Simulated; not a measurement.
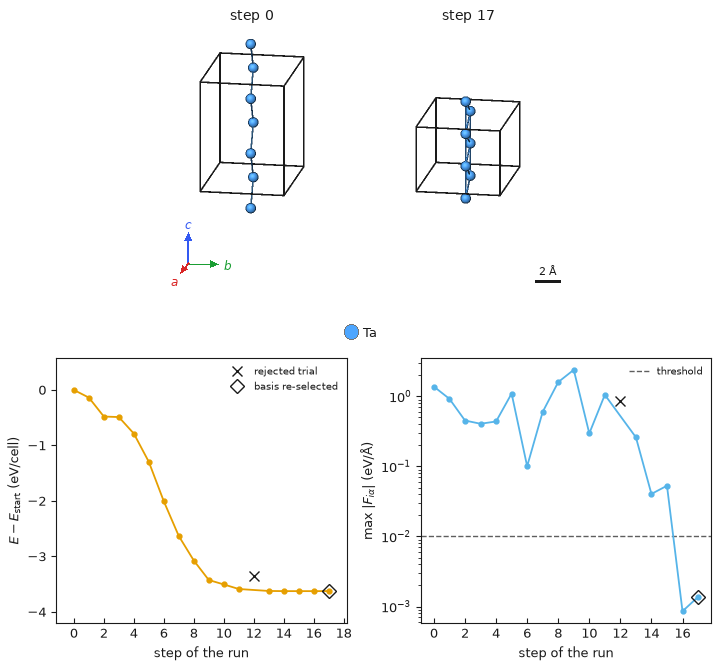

First and last geometry of a relaxation of a wire of composition Ta, with the history of the run. The picture is a ball-and-stick view of the 2 repeat of the cell, with the vacuum cut short, seen slightly off an axis.

Case: zigzag chain of atoms.

Computed with DFT PBE, scalar-relativistic, plane waves, PAW.

Input file:
```yaml
crystal:
  lattice:
    - [10.2, 0.0, 0.0]
    - [0.0, 9.3, 0.0]
    - [0.0, 0.0, 4.6561329442]
  atoms:
    - { symbol: Ta, position: [0.4429395473, 0.5, 0.0], spin: 1.5 }
    - { symbol: Ta, position: [0.5570604527, 0.5, 0.5], spin: 1.5 }
basis:
  ecutwfc: 420
kpoints:
  mp_grid: { grid: [1, 1, 14] }
hamiltonian:
  xc: pbe
scf:
  occupations: { method: gaussian, width: 0.05 }
output:
  forces: true
  stress: true
  eigenvalues: true
  populations: true
  write_density: true
  write_potential: true
  elf: true
  volumetric_format: npy
magnetization:
  spin_polarized: true
relax:
  adjacent_minimum: "off"
  f_tol: 0.01
  max_steps: 45
  cell: { fix: [a, b, alpha, beta, gamma], stress_tol: 0.03 }
```

Run as
```bash
dft run input.yaml --threads 2 --pin off --max-ram 5120MiB --backend cpu --events-out ev --progress --plain --runs-dir out
```

Question: Did the run converge, and what did it change?

Answer: It converged. The largest moves relative to the structure's centre, 0.47 Å, are those of Ta1 and Ta2. Along the periodic axis the drawn cell goes c 9.312 → 5.493 Å (−41.0 %). Near-neighbour distances that change, for instance: Ta1–Ta1 4.656 → 2.747 Å, Ta1–Ta2 2.603 → 2.506 Å. New near contacts form: Ta1–Ta1 (4.66 → 2.75 Å), Ta2–Ta2 (4.66 → 2.75 Å). Bond angles that change, for instance: Ta2–Ta1–Ta2 126.9° → 66.5°. After 15 accepted moves (17 points after the start) the energy has fallen by 3.624 eV per cell of the calculation. Largest force component: 1.4 eV/Å at the start, 0.0014 eV/Å at the end. The line search rejected the trial step at point 12 of the run, counted from 0. At 1 point the geometry stayed and the basis and grid were re-selected for the new cell (energy shift of 1.0 meV per cell of the calculation at most each time). The program noted that the starting moments weren't kept. Cost: 2.6 min on 2 threads of AMD EPYC 7R43 64-Core Processor (Zen 3), on a shared host, peak memory 0.71 GiB.

```csv
step,"E − E(0), meV/atom","largest force component, eV/Å",note
0,0.00,1.3780,
1,-68.90,0.9216,
2,-239.63,0.4524,
3,-244.26,0.4066,
4,-393.14,0.4384,
5,-647.82,1.0975,
6,-1003.51,0.1007,
7,-1316.59,0.6003,
8,-1536.76,1.5986,
9,-1712.48,2.3945,
10,-1752.21,0.2961,
11,-1793.42,1.0531,
12,-1677.74,0.8602,rejected
13,-1811.01,0.2606,
14,-1812.43,0.0405,
15,-1812.53,0.0530,
16,-1812.62,0.0009,
17,-1812.09,0.0014,"same geometry, new basis"
```

Limits of the set-up: the k-point mesh may be coarse for a cell with partly filled bands.
